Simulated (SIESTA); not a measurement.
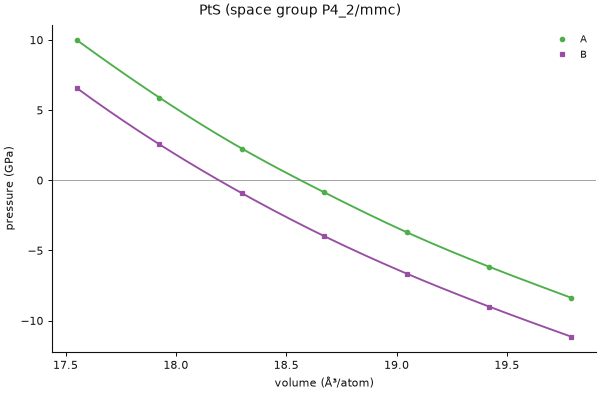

The picture above shows the pressure against volume, with one curve for each functional, for PtS (space group P4_2/mmc). The labels are replaced by letters. In alphabetical order the cases are: LDA; PBEsol.

Method: DFT in numerical atomic orbitals with pseudopotentials, no spin polarisation; energies at scaled volumes of the given cell, shape and fractions fixed, counted from the fit's minimum, third-order Birch-Murnaghan fit (SIESTA 5.4.2). All runs: no spin polarisation.

- k mesh: 8×8×5
- occupations: Fermi–Dirac
- smearing width: 0.05 eV
- potentials: PseudoDojo 0.4 standard, converted to PSML, two zetas on semicore shells

**Which letter stands for which functional?**

A: PBEsol; B: LDA.

Keep in mind: mulliken charges of long orbitals; short basis over semicore shells; spin-orbit coupling left out, heavy elements; the atomic fractions, and in a volume scan the shape, are frozen while scaling, which makes layered, chain and framework solids too stiff.

Time and hardware: 16 timed runs behind this (inputs of 4 atoms) took 50 s to 7.1 min of wall time each (median 57 s), on one thread of Arm Neoverse V1 or Intel Xeon Platinum 8488C (Sapphire Rapids). The hosts were shared with other jobs, which can slow a run.
